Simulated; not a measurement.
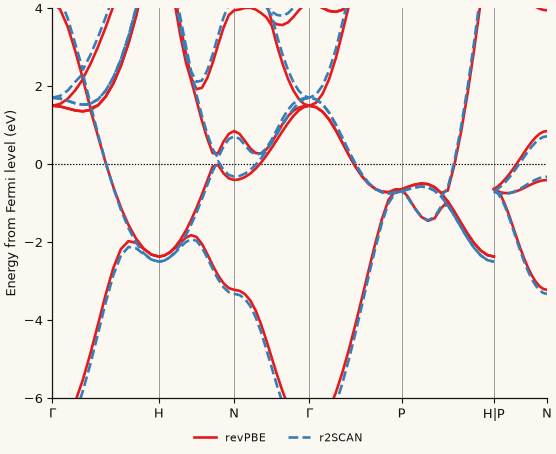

Band structures of bcc Hf, space group Im-3m, 1 atom in the primitive cell (cubic a = 3.610 Å), by two methods on the same cell. Each is counted from its own Fermi level.

How do the methods compare?

Both give a metal. Levels within 1 eV of the Fermi level in either run differ by 0.08 eV on average and by 0.16 eV at most (between N and Γ). Filled levels 1 to 5 eV under it lie 0.11 eV higher on average in revPBE than in r2SCAN.

Settings. revPBE: built-in PAW, no spin polarisation, no spin-orbit coupling, 10×10×10 k mesh, 420 eV cutoff, Fermi-Dirac smearing of 0.05 eV. r2SCAN: built-in PAW, no spin polarisation, no spin-orbit coupling, 10×10×10 k mesh, 500 eV cutoff, Fermi-Dirac smearing of 0.05 eV.

Bands are joined in order of energy. The cell is at −5 GPa in r2SCAN and −3 GPa in revPBE. Spin-orbit coupling is left out, which matters for Hf. The PAW data sets were made with another functional. With so many states at the Fermi level a magnetic or distorted state may lie lower. The k mesh is thin for a metal, so its Fermi level is uncertain. This isn't the form of Hf at room conditions, which is hcp.

Wall-clock times: revPBE band structure, 1.4 s; r2SCAN band structure, 3 s. They ran on 2 threads of Arm Neoverse V1. Launch command: `dft run input.yaml --threads 2 --pin off --max-ram 5632MiB --backend cpu --events-out ev --progress --plain --runs-dir out`. This isn't a like-for-like benchmark. The hosts were shared with other jobs. The program was a development build.
